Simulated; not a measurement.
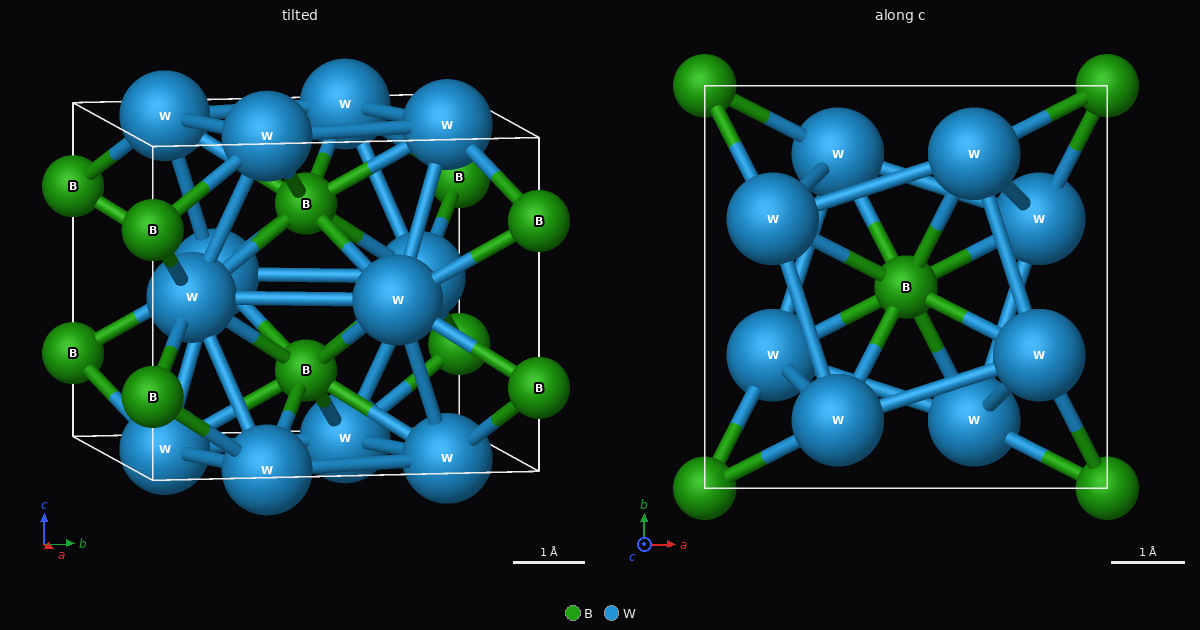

View slightly off an axis and along the c axis, drawn as a ball-and-stick model. The wireframe shows the conventional unit cell.

The box has a = 5.57 Å, b = 5.57 Å, c = 4.74 Å, α = 90.00°, β = 90.00°, γ = 90.00°.

The bonds drawn are B–W up to 3.00 Å, W–W up to 2.93 Å (cut-off distances).

What is the formula unit?

Answer. BW2. The cell holds 4 B, 8 W, counting shared atoms by their share.

Which of the Bravais lattices applies?

Answer. Body-centred tetragonal.

Space group?

Answer. I4/mcm (No. 140), with B on 4a and W on 8h.

Provenance: a structure as deposited in the Crystallography Open Database. Earlier steps of the study may have refined or changed the cell and positions. The program was used for an electronic-structure calculation on it.

At this level of theory the cell isn't at rest (compressed, at 5 GPa), so its distances can differ from those at equilibrium, the more so the softer the solid.

Cost: the PBE single point behind this (6 atoms in its input) took 2 s on one thread of Intel Xeon 6975P-C (Granite Rapids), with a peak memory of 0.39 GiB. The host was shared, so the time is rough. The program was a development build.
